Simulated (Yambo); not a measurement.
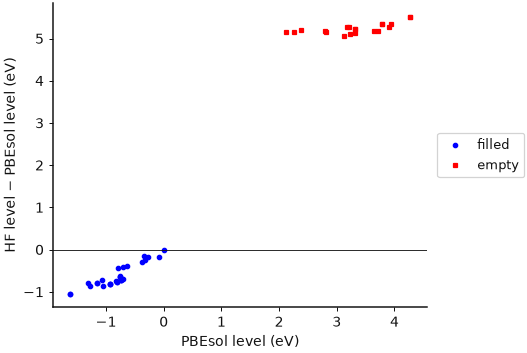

Change of each level from PBEsol to HF against its PBEsol energy, both sets counted from their own valence top.

System: CdI2-type PbI2, space group P-3m1, 3 atoms in the cell; a = 4.555 Å, c = 6.977 Å (hexagonal axes). Starting point: PBEsol, PseudoDojo 0.4.1 SR PBEsol standard, no spin polarisation, no spin-orbit coupling, 3×3×4 k mesh, 952 eV cutoff, fixed occupations (Yambo 5.3.0). Many-body step: HF with cutoff of exchange and Vxc 70 Ry.

Q: What does HF do to the gap?

A: Over the k points that were corrected, the smallest gap goes from 2.12 eV in PBEsol (direct at A) to 7.27 eV in HF (direct at A), a change of +5.15 eV (+242 %).

Q: Is the correction a rigid shift of the empty levels?

A: Counted from the valence top, the lowest empty level moves by +5.15 eV at A, +5.20 eV at Γ and +5.22 eV at H; over the 10 points that were corrected the shifts run from +5.15 to +5.52 eV: a spread of 0.37 eV on a mean of 5.25 eV, so one scissor shift describes this level only roughly. Only two empty levels a point were corrected, so a higher one could drop under them. The top filled level also moves against the valence top, by −0.71 eV at Γ.

Q: Is the valence band stretched or squeezed?

A: Down to 1.6 eV under the top, the filled levels drop by about 0.63 eV more for each eV of depth, so the valence band is stretched by about 63 %.

```
k point  PBEsol direct gap (eV)  HF direct gap (eV)
      A                    2.12                7.27
      Γ                    3.08                8.99
      H                    3.39                8.79
```

Hartree-Fock has no screening and overstates gaps by far. The k mesh is coarse (spacing up to 0.53 Å⁻¹), so the values aren't converged. The potentials hold a filled d shell without the s and p states of that shell, which can shift GW gaps by tenths of an eV, either way. An odd mesh through Γ misses points on the zone boundary, where band edges often lie. Spin-orbit coupling is left out, which matters for Pb and I.

The Yambo run behind this (3 atoms in its input) took 15 s on one thread of Arm Neoverse V1. The host was shared, so the time is rough. The ground-state run before it isn't counted.
